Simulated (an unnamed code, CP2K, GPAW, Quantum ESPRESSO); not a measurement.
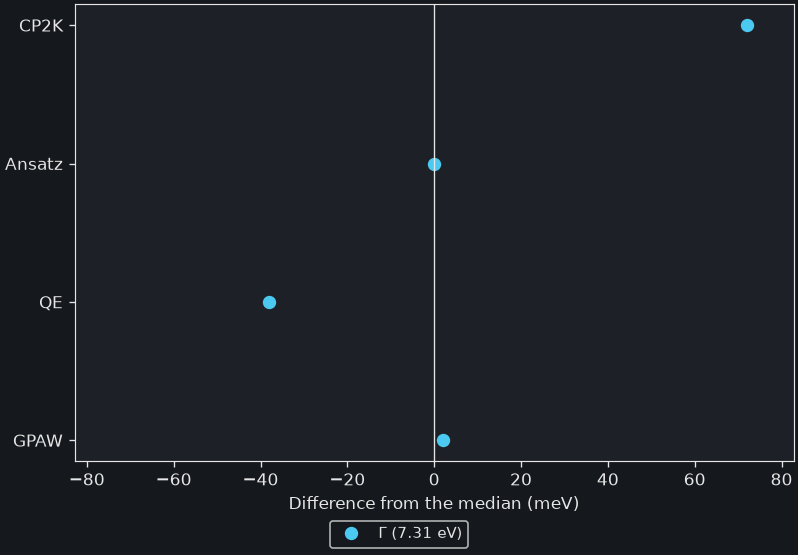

Direct gap at Γ, for N, space group Pa-3, 8 atoms in the cell; cubic a = 5.561 Å. Four programs ran PBE (no spin polarisation, no spin-orbit coupling) on the same cell and 5×5×5 k mesh. The plot shows each result less the median of the plane-wave runs, which the legend gives.

What spread should one expect between these programs?

The plane-wave programs (unnamed code, Quantum ESPRESSO and GPAW) agree within 41 meV at this point. CP2K departs by +72 meV (at Γ).

| program | kind | valence electrons | Γ (eV) |
| --- | --- | --- | --- |
| GPAW | plane waves | 40 | 7.313 |
| Quantum ESPRESSO | plane waves | 40 | 7.273 |
| unnamed code | plane waves | 40 | 7.311 |
| CP2K | local basis | 40 | 7.383 |

Settings. GPAW PAW data sets (gpaw-data 1.2.1), 800 eV cutoff, Fermi-Dirac smearing of 0.05 eV (GPAW). SSSP 1.3 efficiency PBE, 816 eV cutoff, Fermi-Dirac smearing of 0.05 eV (Quantum ESPRESSO 7.5). Unnamed-code PAW, 420 eV cutoff, Fermi-Dirac smearing of 0.05 eV (unnamed code). POTENTIAL_UZH N GTH-PBE-q5; TZVP-MOLOPT-PBE-GTH basis, Fermi-Dirac smearing of 0.01 eV (CP2K).

LDA, GGA and most meta-GGA functionals understate gaps. CP2K: the basis of atomic orbitals isn't converged, which shifts gaps and empty levels.

Time and hardware (inputs of 8 atoms): PBE single point in the unnamed code, 0.59 s on 4 threads. Time covers all that its run computed. The hosts were shared with other jobs. The unnamed code was a development build.
